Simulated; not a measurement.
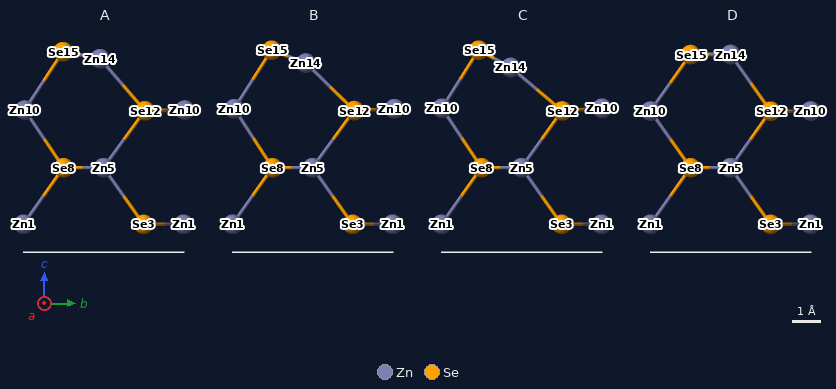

4 geometries from one constrained relaxation of a slab of composition ZnSe (cut from the F-43m phase), in shuffled order. Style: ball-and-stick. Shown: the cell of the calculation, outlined in the plane, without the vacuum (origin shifted), along the a axis.

Case: clean slab, lower planes held. The slab is the (1 1 0) face of ZnSe. 8 atoms are held fixed.

Method: DFT PBE, scalar-relativistic, plane waves, PAW. (plane-wave cutoff 420 eV; k-point mesh 2 × 3 × 1; occupations gaussian; smearing width 0.05 eV; no spin polarisation; dipole correction; atoms relaxed in a fixed cell; force threshold 0.03 eV/Å; at most 70 steps)

Order the frames from highest to lowest energy.

Answer. D, A, B, C. They are steps 0, 1, 2, 4, at +0.927 eV per cell of the calculation, +0.341 eV per cell of the calculation, +74.2 meV per cell of the calculation relative to the last. The largest moves, 0.60 Å, are those of Zn atoms. Largest moves by element: Zn 0.60 Å, Se 0.19 Å. The lattice vectors keep their values. Some distances before and after: Se–Zn 2.482 → 2.556 Å, Se–Zn 2.482 → 2.410 Å, Se–Zn 2.482 → 2.459 Å, Se–Zn 2.482 → 2.498 Å. Among the angles between lasting bonds that change: Zn–Se–Zn 109.5° → 92.1°, Zn–Se–Zn 109.5° → 94.7°, Se–Zn–Se 109.5° → 122.0°. The energy falls by 0.927 eV per cell of the calculation in 4 geometry steps. The largest force component left free by the constraints goes from 1.1 to 0.025 eV/Å. Cost: 47 s on 4 threads of Intel(R) Xeon(R) 6975P-C (Granite Rapids), with other jobs on the host, peak memory 2.3 GiB.
